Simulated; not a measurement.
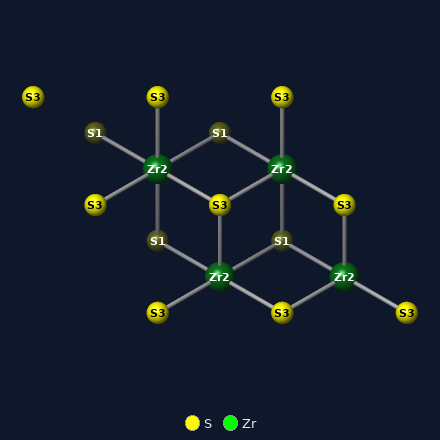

The system is Ag on a two-dimensional sheet of ZrS₂ (1T type) (3 atoms of substrate and one adsorbate in a 1 × 1 cell); the picture shows it without the atoms that are moved over the map. Ag is moved over the surface cell; relaxed at each place: the height of the adsorbate's atoms; substrate rigid; the origin of the map has the adsorbate above S3. Places are given modulo a cell vector. The map is drawn in real space over the plane of the surface. The scan uses a 6 × 6 grid; 10 points were computed and 26 follow by symmetry. Energies: meV, counted from the lowest grid point. With one adsorbate in each 1 × 1 cell, its nearest image is 3.6 Å away, so neighbouring adsorbates interact. The calculation used an electronic-structure code, DFT PBE+D3(BJ), scalar-relativistic, plane waves, PAW. Settings: cutoff 420 eV, k-mesh 9×9×1, gaussian smearing 0.05 eV, spin-polarised.

Range: position of Ag4 along the first surface vector from 0.000 to 0.833; position of Ag4 along the second surface vector from 0.000 to 0.833.

**What landscape does the calculation give?**

The lowest grid point is at the top site over a surface S atom, (0/6, 0/6) of the cell vectors. The highest grid point, a threefold hollow over a third-layer S atom, (2/6, 4/6) of the cell vectors, lies 142 meV above the lowest. At the lowest point the adsorbate has 1 S at 2.52 Å as nearest neighbours, at the highest 3 S at 3.08 Å. Its relaxed height above the top atom is 2.52 Å at the lowest and 2.24 Å at the highest point.

```csv
"second ↓, first →",0/6,1/6,2/6,3/6,4/6,5/6
5/6,15,52,105,105,52,15
4/6,55,105,142,105,55,37
3/6,73,105,105,73,57,57
2/6,55,52,55,57,51,57
1/6,15,15,37,57,57,37
0/6,0,15,55,73,55,15
```

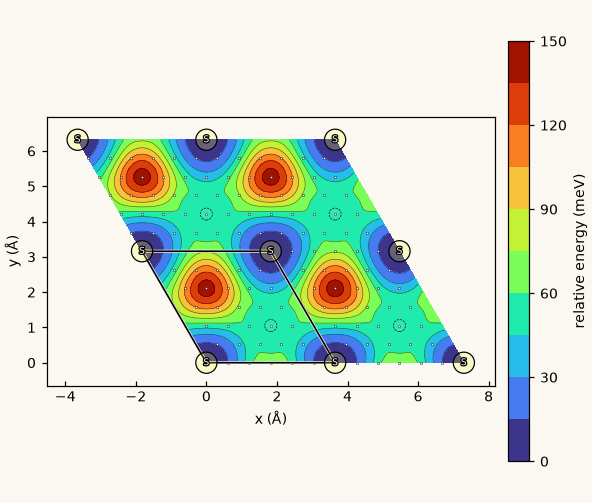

In the figure: filled contours, dots at the grid points, labelled circles for the atoms of the top layer and small ones for the second layer, the outline of one cell of the 2 × 2 shown. Between grid points the surface is interpolated.

Time for the 10 points that were run: 6.4 min on 1 thread of AMD EPYC 9R45 96-Core Processor (Zen 5), on a shared host.

PAW datasets: the set soft_1.
